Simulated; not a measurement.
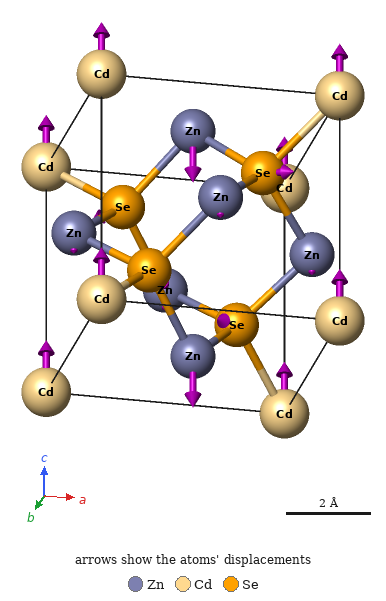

Normal modes of crystalline Zn3CdSe4, at the zone centre. The optical levels lie at 54 (×3), 67 (×3), 171 (×3), 175 (×2), 182, 184 (×3), 186 (×3), 195 (×3) cm⁻¹. One mode is drawn. The purple arrows give the relative displacements of the atoms. The picture is a ball-and-stick view of the cell of the calculation, seen from a free direction.

These are results of DFT PBE, scalar-relativistic, plane waves, PAW, not measurements. Settings: plane-wave cutoff 420 eV; k-point mesh 6 × 6 × 6; occupations gaussian; smearing width 0.05 eV; no spin polarisation.

Frequencies are those without the non-analytic (LO–TO) term.

Which of these frequencies is the drawn mode's?

The level at 54 cm⁻¹. This is the T₂ mode (triply degenerate; one member of the set is drawn), the lowest optical level, infrared- and Raman-active by symmetry. It mainly bends the Se–Zn, Cd–Se bonds; the kinetic energy is shared as Cd 42 %, Se 32 %, Zn 26 %.

Time and hardware: the PBE phonon run behind this took 71 s of wall time on 2 threads of AMD EPYC 9R45 (Zen 5), with a peak memory of 1.4 GiB. Command: `dft run input.yaml --threads 2 --pin off --max-ram 5120MiB --backend cpu --events-out ev --progress --plain --runs-dir out`. The host was shared, and the program was a development build.
